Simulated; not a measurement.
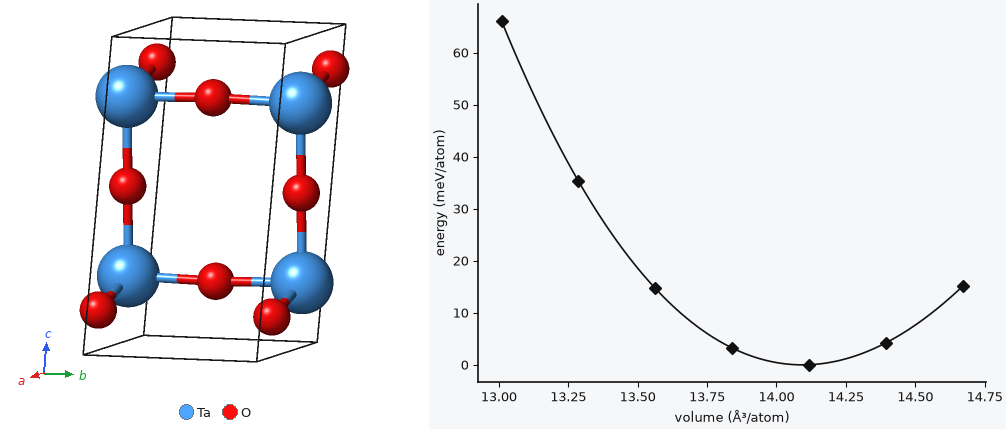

The picture above shows the energy against volume for Ta₂O₅, space group P2/m (No. 10). The conventional cell is drawn beside the plot.

Structure:
```yaml
crystal:
  lattice:
    - [3.84141, 0.00000, 0.00000]
    - [0.00000, 3.86272, 0.00000]
    - [-1.81894, 0.00000, 6.52896]
  atoms:
    - { symbol: Ta, position: [0.35047, 0.00000, 0.20869] }
    - { symbol: Ta, position: [0.64953, 0.00000, 0.79131] }
    - { symbol: O, position: [0.50000, 0.00000, 0.50000] }
    - { symbol: O, position: [0.81024, 0.00000, 0.12938] }
    - { symbol: O, position: [0.18976, 0.00000, 0.87062] }
    - { symbol: O, position: [0.33788, 0.50000, 0.20167] }
    - { symbol: O, position: [0.66212, 0.50000, 0.79833] }
```

Computed with an electronic-structure code: plane-wave DFT, no spin polarisation; energies at scaled volumes of the given cell, shape and fractions fixed, counted from the fit's minimum, third-order Birch-Murnaghan fit. Level: PBE.

k mesh 7×7×4; occupations Fermi–Dirac; smearing width 0.05 eV; potentials built-in PAW; wave cutoff 420 eV; density cutoff 1680 eV.

From this curve and the settings, what does the calculation give for the pressure at the same points?

The pressure falls from 20.96 GPa at volume 13.01 Å³/atom to −8.10 GPa at 14.67 Å³/atom, and changes sign near 14.09 Å³/atom.

```csv
volume (Å³/atom),pressure (GPa)
13.01,20.96
13.29,14.77
13.56,9.19
13.84,4.17
14.12,-0.36
14.39,-4.43
14.67,-8.10
```

Caveats: shape and atomic fractions are frozen while scaling, which makes layered, chain and framework solids too stiff.

Cost: the PBE equation of state behind this (7 atoms in its input) took 21 s (wall time) on 4 threads of Arm Neoverse V2. The host was shared, so the time is rough. The program was a development build.
